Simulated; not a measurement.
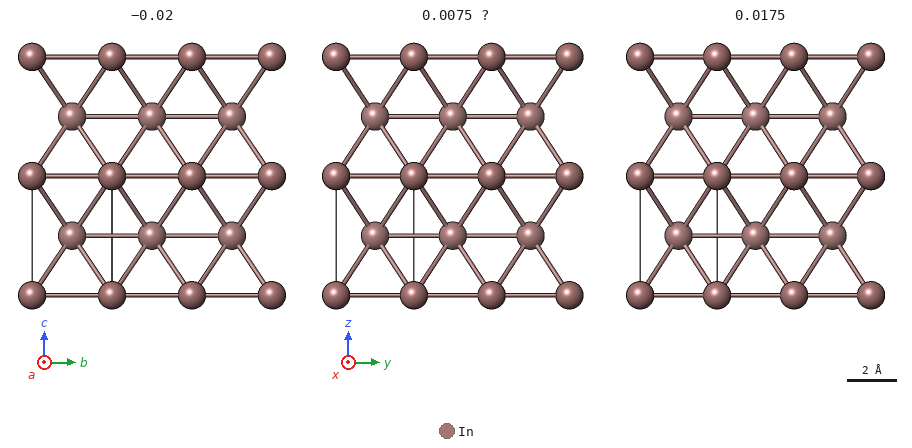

Solid In (I4/mmm): the cell is strained along x and oppositely along y, with the atoms kept at their fractional coordinates. x, y and z are the Cartesian axes of the input. A ball-and-stick model of the conventional cell (2 times the calculation's cell), repeated 2 × 3 × 2 with one cell outlined, seen along the a axis. Lengths and directions refer to the drawn axes.

The calculation used DFT PBE, scalar-relativistic, plane waves, PAW. Set-up: plane-wave cutoff 420 eV; k-point mesh 20 × 20 × 20; occupations gaussian; smearing width 0.15 eV; no spin polarisation. Energies (free energies at the smearing named) are counted from the cell as listed in its source, which wasn't relaxed.

```
 strain  E − E(ref) (meV/atom)
−0.0200                   1.54
−0.0100                   0.31
 0.0000                   0.00
 0.0025                   0.02
 0.0050                   0.07
 0.0075                      ?
 0.0125                   0.51
 0.0150                   0.78
 0.0175                   1.12
```

**Fill in the missing row.**

A straight line between the two neighbours gives 0.22 meV/atom. A cubic through the four nearest rows (0.0025, 0.0050, 0.0125, 0.0150) gives, with Lagrange weights, (−0.3000)(0.02) + (1.0000)(0.07) + (0.5000)(0.51) + (−0.2000)(0.78) = 0.16 meV/atom. The calculation gives 0.16 meV/atom, so the cubic is right to the digits shown and the straight line 0.06 meV/atom too high, as the curve bends upwards here.

The whole profile:

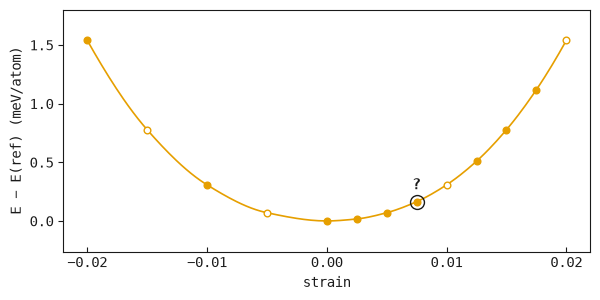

Time and hardware: 9 of the runs behind this (PBE single point) needed 11 to 28 s of wall time each (median 21 s), on one thread of Arm Neoverse V1 or Arm Neoverse V2. Launch command: `dft run input.yaml --threads 1 --pin off --max-ram 2560MiB --backend cpu --events-out ev --progress --plain --runs-dir out`. The hosts were shared, so the times are rough. The program was a development build.
